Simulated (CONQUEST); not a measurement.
## Energy of Cu2O along an even scaling of the cell

System: Cu2O (Pn-3m, 6 atoms in the cell).
Method: Kohn-Sham DFT of a periodic cell, PBE, PseudoDojo NC PBE, no spin polarisation (CONQUEST 1.3).

The 7 runs differ only in the geometry, by an even scaling of the cell at fixed fractional positions. The structure derives from an entry of the Crystallography Open Database.

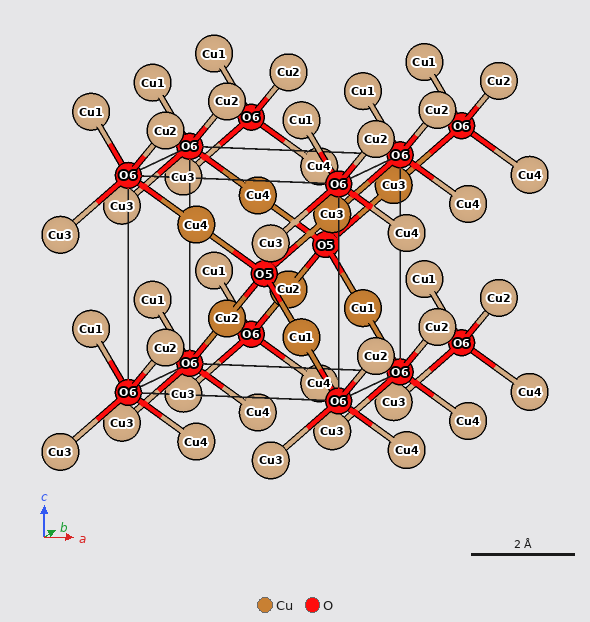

Figure 1. The structure of run 4 (ball-and-stick view of the cell of the calculation, repeated 1 × 2 × 1, seen slightly off an axis; neighbours outside the cell are drawn fainter; atoms are numbered from 1 in the order of the input).

## Input of run 4
```
IO.Title Cu2O
IO.Coordinates coords.dat
IO.FractionalAtomicCoords T
IO.Iprint 2
IO.Iprint_init 1
General.NumberOfSpecies 2
General.PseudopotentialType hamann
AtomMove.TypeOfRun static
AtomMove.FullStress T
Grid.PointsAlongX 48
Grid.PointsAlongY 48
Grid.PointsAlongZ 48
DM.SolutionMethod diagon
Diag.MPMesh T
Diag.GammaCentred T
Diag.MPMeshX 6
Diag.MPMeshY 6
Diag.MPMeshZ 6
Diag.kT 0.00183747
minE.SCTolerance 1e-6
SC.MaxIters 100
IO.AtomChargeOutput T
%block ChemicalSpeciesLabel
1 63.550 Cu
2 16.000 O
%endblock
```

Command:
```bash
Conquest
```

Lattice vectors (Å) and fractional positions of run 4:
```
   4.260000    0.000000    0.000000
   0.000000    4.260000    0.000000
   0.000000    0.000000    4.260000
Cu  0.750000  0.250000  0.250000
Cu  0.250000  0.750000  0.250000
Cu  0.750000  0.750000  0.750000
Cu  0.250000  0.250000  0.750000
O   0.500000  0.500000  0.500000
O   0.000000  0.000000  0.000000
```

Run 6 has the same physical settings and fractional positions; its lattice vectors (Å) are:
```
   4.316059    0.000000    0.000000
   0.000000    4.316059    0.000000
   0.000000    0.000000    4.316059
```

## Results, with one run withheld

```csv
run,volume per atom (Å³),"free energy per atom, from the lowest run given (meV)",pressure (GPa),gap on the mesh (eV)
1,12.112,54.56,15.15,0.66
2,12.369,33.22,11.39,0.61
3,12.627,17.60,8.09,0.56
4,12.885,6.99,5.04,0.51
5,13.142,0.86,2.54,0.47
6,13.400,?,?,?
7,13.658,0.00,−1.98,0.39
```

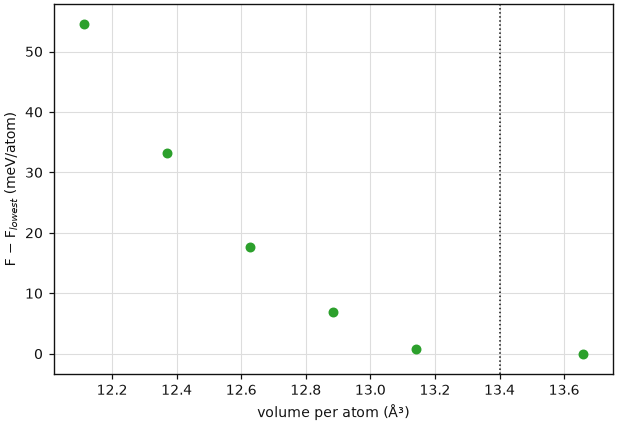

Figure 2. Free energy per atom of the runs given; the dotted line marks run 6.

Estimate the energy of run 6 from the others.

A cubic polynomial in V^(−2/3) (the Birch–Murnaghan form), fitted to the 6 runs given, misses them by at most 0.02 meV per atom. With x = V^(−2/3) − 0.18292 Å⁻², it reads F = 10.634 + 4100.3 x + 3.5951e+05 x² + 1.3939e+06 x³ (meV per atom). At run 6 it gives −1.31 meV per atom, and the run itself gives −1.40. The slope of the fit gives a pressure −dF/dV of 0.23 GPa there, and the run prints 0.17 GPa. The two needn't agree exactly: the fit is approximate, and the printed stress carries an error of its own. The fit has its minimum at 13.427 Å³ per atom, where V d²F/dV² gives 111 GPa: the bulk modulus at this level, since symmetry fixes the shape and the positions. The gap on the mesh goes, without turning, from 0.66 eV in run 1 to 0.39 eV in run 7; run 6 has 0.43 eV. These are gaps of this functional on this mesh, which can miss the band edges; they aren't the measured gap.

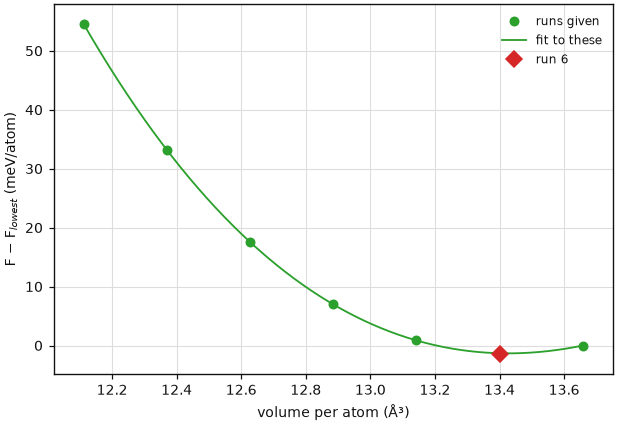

Figure 3. The fit and the withheld run.

## Some lines of the output (run 6)
```
[...]
          DFT Total Energy                 :      -791.322886231788289 Ha
          Free Energy (E-TS)               :      -791.326665346555615 Ha
          DFT Total Energy                 :      -791.325075041037053 Ha
          Free Energy (E-TS)               :      -791.326301892945821 Ha
          DFT Total Energy                 :      -791.325741033436998 Ha
          Free Energy (E-TS)               :      -791.326096705119880 Ha
          DFT Total Energy                 :      -791.326088194238309 Ha
          Free Energy (E-TS)               :      -791.326096493889168 Ha
          DFT Total Energy                 :      -791.326088768359114 Ha
          Free Energy (E-TS)               :      -791.326096024717003 Ha
          DFT Total Energy                 :      -791.326088658014896 Ha
      | Free Energy as E-TS      =      -791.326096024717003 Ha
      |* DFT total energy        =      -791.326088658014896 Ha
    force: Average pressure:      0.16629158 GPa
```

Notes: Points of doubt noted for this run: small atomic basis. With a small basis of atomic orbitals these values can differ much from converged plane-wave results.

Cost: 7 timed runs behind this (PBE equation of state) needed 76 to 95 s of wall time each (median 79 s), on one thread of Intel Xeon Platinum 8488C (Sapphire Rapids). The hosts were shared, so the times are rough.
